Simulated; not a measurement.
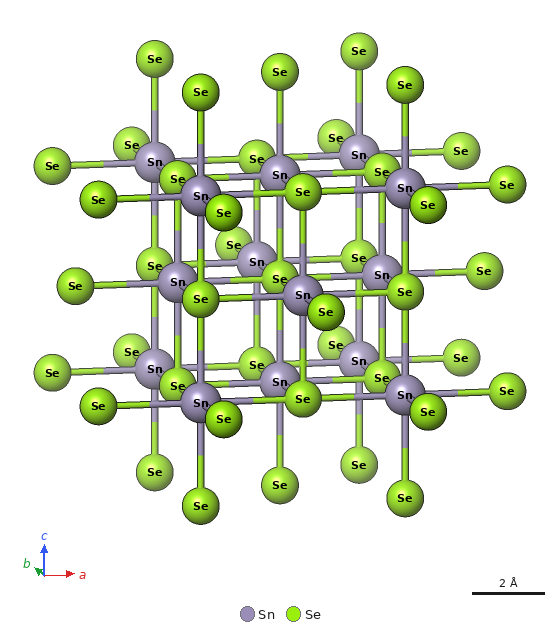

The starting point is a symmetric starting cell of SnSe (made from another compound by putting Sn in place of Ge). The picture is a ball-and-stick view of the conventional cell (4 times the calculation's cell), seen slightly off an axis. Lengths and directions refer to the drawn axes.

Level of theory: DFT PBE, scalar-relativistic, plane waves, PAW. (plane-wave cutoff 420 eV; k-point mesh 8 × 8 × 8; occupations gaussian; smearing width 0.02 eV; no spin polarisation)

Now this is done to it. All lengths are scaled by −1.6 % (volume −4.6 %), the atoms keeping their fractional coordinates. No relaxation follows. The starting cell wasn't computed here and needn't be at equilibrium, so pressure and forces aren't due to the change alone.

### Predict the response.

The pressure is 8.8 GPa (not all of it need come from the change, since the unchanged cell can be under pressure at this level too). All forces vanish by symmetry. Some distances before and after: Se–Sn 2.942 → 2.896 Å. The space group stays Fm-3m (No. 225).

Drawn alike, the variant:

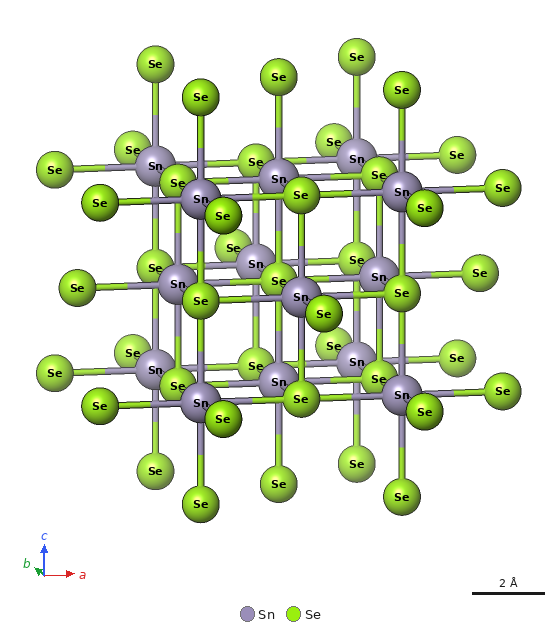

The PBE single point behind this (2 atoms in its input) needed 3.4 s on one thread (processor not recorded). The command was `dft run input.yaml --threads 1 --pin off --max-ram 1331MiB --backend cpu --events-out ev --progress --plain --runs-dir out`. The program was a development build.
